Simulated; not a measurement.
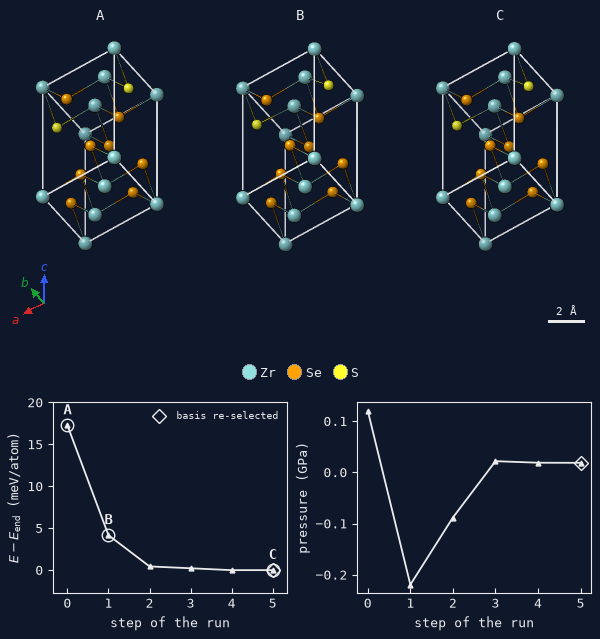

Frames of a relaxation of solid Zr₃Se₅S (set up in P31m), marked on the history of the run. The picture is a ball-and-stick view of the cell of the calculation, seen from a free direction.

Case: 5 of 6 S sites taken by Se, cell and atoms relaxed.

Level of theory: DFT PBE, scalar-relativistic, plane waves, PAW. (plane-wave cutoff 420 eV; k-point mesh 6 × 6 × 6; occupations gaussian; smearing width 0.01 eV; no spin polarisation; cell and atoms relaxed; force threshold 0.015 eV/Å; at most 60 steps)

> What happens along the run?

The S atom moves most relative to the cell: 0.15 Å along +c. By element the largest moves are S 0.15 Å, Se 0.05 Å, Zr 0.04 Å. The drawn cell changes as follows: a = b 6.546 → 6.545 Å (0.0 %), c 6.889 → 6.879 Å (−0.1 %); the volume changes by −0.2 %. Near-neighbour distances that change, for instance: S–Zr 2.683 → 2.565 Å, Se–Zr 2.683 → 2.710 Å. Among the angles between lasting bonds that change: Zr–S–Zr 89.6° → 93.6°, S–Zr–Se 180.0° → 176.4°, Se–Zr–S 89.6° → 91.7°. The space group stays P31m (No. 157). After 4 accepted moves (5 points after the start) the energy has fallen by 17.3 meV per atom. Largest force component: 1.2 eV/Å at the start, 0.0041 eV/Å at the end. Pressure: 0.12 GPa at the start and 0.02 GPa at the end. The SCF was repeated once at an unchanged geometry on a basis and grid sized afresh for the cell, which shifted the energy by less than 0.05 meV per atom at most. The run took 4.6 min on 2 threads of Intel(R) Xeon(R) Processor @ 2.50GHz (Skylake/Cascade Lake) (shared host), peak memory 0.88 GiB. Energy changes below include the shifts from bases selected anew. From step 0 to 1: the S atom moves most (0.19 Å), volume +0.1 %, energy −13.1 meV per atom. From step 1 to 5: the S atom moves most (0.05 Å), volume −0.3 %, energy −4.2 meV per atom.

Limits of the set-up: without a dispersion correction the spacing of layers or molecules that only dispersion holds together is unreliable.
